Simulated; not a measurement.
Structure data:

```
Ti
1.0
     4.60000    0.00000    0.00000
    -2.30000    3.98372    0.00000
     0.00000    0.00000    2.82000
Ti
3
Direct
  0.00000 0.00000 0.00000
  0.33333 0.66667 0.50000
  0.66667 0.33333 0.50000
```

What would you see if this were drawn?

The element is titanium. It is primitive hexagonal, space group P6/mmm (No. 191). The structure is of the kind named ω phase (AlB₂-like). The cell holds three atoms.

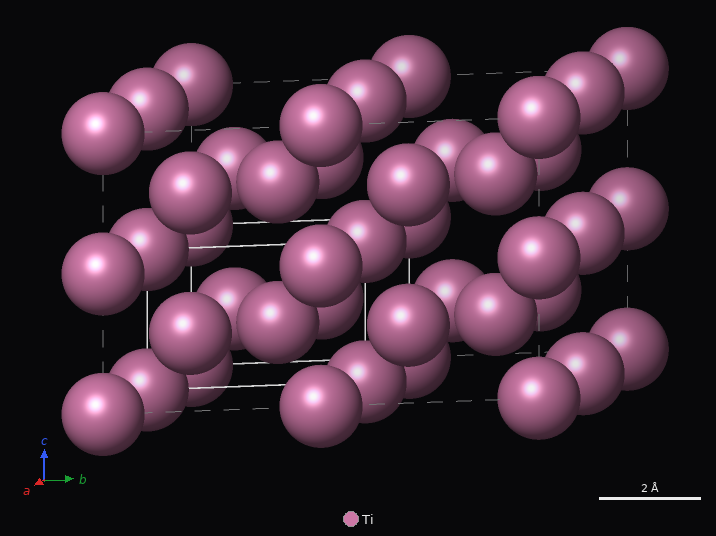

Crystal structure, spheres-only style, seen slightly off an axis. The solid box is one conventional unit cell, and 2×2×2 cells are shown. Colours: titanium pink.

The starting point was a structure as deposited in the Crystallography Open Database. Earlier steps of the study may have refined or changed the cell and positions. The program was used for an electronic-structure calculation on it.

At this level of theory the cell isn't at rest (stretched, at -5 GPa), so its distances can differ from those at equilibrium, the more so the softer the solid.

The PBEsol single point behind this (3 atoms in its input) needed 3.4 s of wall time on one thread of AMD EPYC 9R45 (Zen 5), with a peak memory of 0.48 GiB. The host was shared, and the program was a development build.
